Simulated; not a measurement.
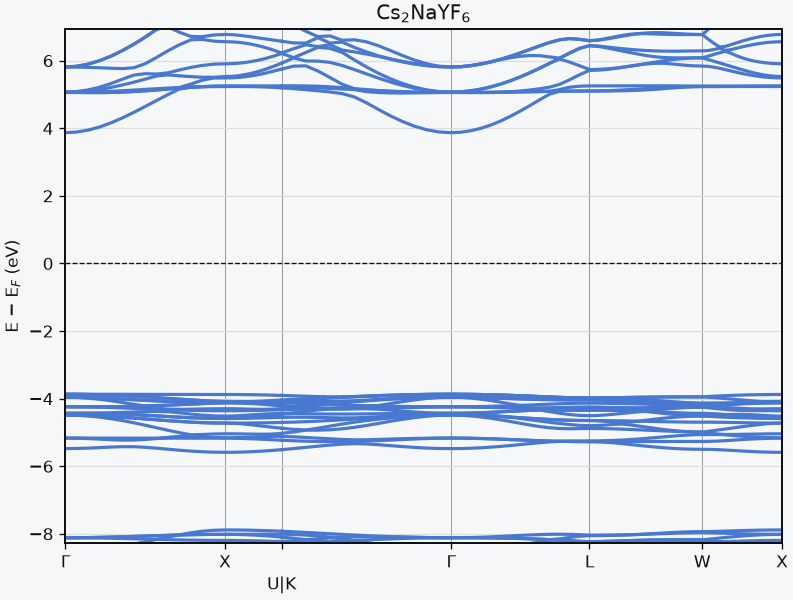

Band structure. Energies are counted from the Fermi level.

> What lattice type does the k path imply?

A face-centred cubic lattice: the path Γ–X–U|K–Γ–L–W–X runs through the special points of its Brillouin zone.

System: Cs₂NaYF₆, space group Fm-3m, 10 atoms in the cell.

```yaml
crystal:
  lattice:
    - [0.00000, 4.60006, 4.60006]
    - [4.60006, 0.00000, 4.60006]
    - [4.60006, 4.60006, 0.00000]
  atoms:
    - { symbol: Cs, position: [0.25000, 0.25000, 0.25000] }
    - { symbol: Cs, position: [0.75000, 0.75000, 0.75000] }
    - { symbol: Na, position: [0.50000, 0.50000, 0.50000] }
    - { symbol: Y, position: [0.00000, 0.00000, 0.00000] }
    - { symbol: F, position: [0.76177, 0.23823, 0.23823] }
    - { symbol: F, position: [0.23823, 0.76177, 0.23823] }
    - { symbol: F, position: [0.23823, 0.76177, 0.76177] }
    - { symbol: F, position: [0.76177, 0.23823, 0.76177] }
    - { symbol: F, position: [0.23823, 0.23823, 0.76177] }
    - { symbol: F, position: [0.76177, 0.76177, 0.23823] }
```

Level of theory: DFT r2SCAN, scalar-relativistic, plane waves, PAW, no spin polarisation, 4×4×4 k mesh, 500 eV cutoff, Gaussian smearing of 0.02 eV.

> What does the band structure say about the gap?

The bands leave a gap. The gap along this path is 7.74 eV and direct: both edges lie at Γ.

> How many bands meet at the valence-band top?

Three bands meet at the valence-band top at Γ: it is triply degenerate (spin aside). The next level lies only 0.09 eV lower.

> How much do the top valence band and the lowest conduction band disperse along the path?

The top valence band spans 0.1 eV and the lowest conduction band 1.4 eV; the flat valence band points to heavy, poorly mobile holes.

> What are the direct gaps at X, W and L?

The direct gaps are 9.11 eV at X, 9.18 eV at W and 9.08 eV at L.

Run time: the r2SCAN single point behind this (10 atoms in its input) took 3 min of wall time on 2 threads of AMD EPYC (Zen 3), with a peak memory of 1.3 GiB. Launch command: `dft run input.yaml --threads 2 --pin off --max-ram 5120MiB --backend cpu --events-out ev --progress --plain --runs-dir out`. The host was shared, and the program was a development build.
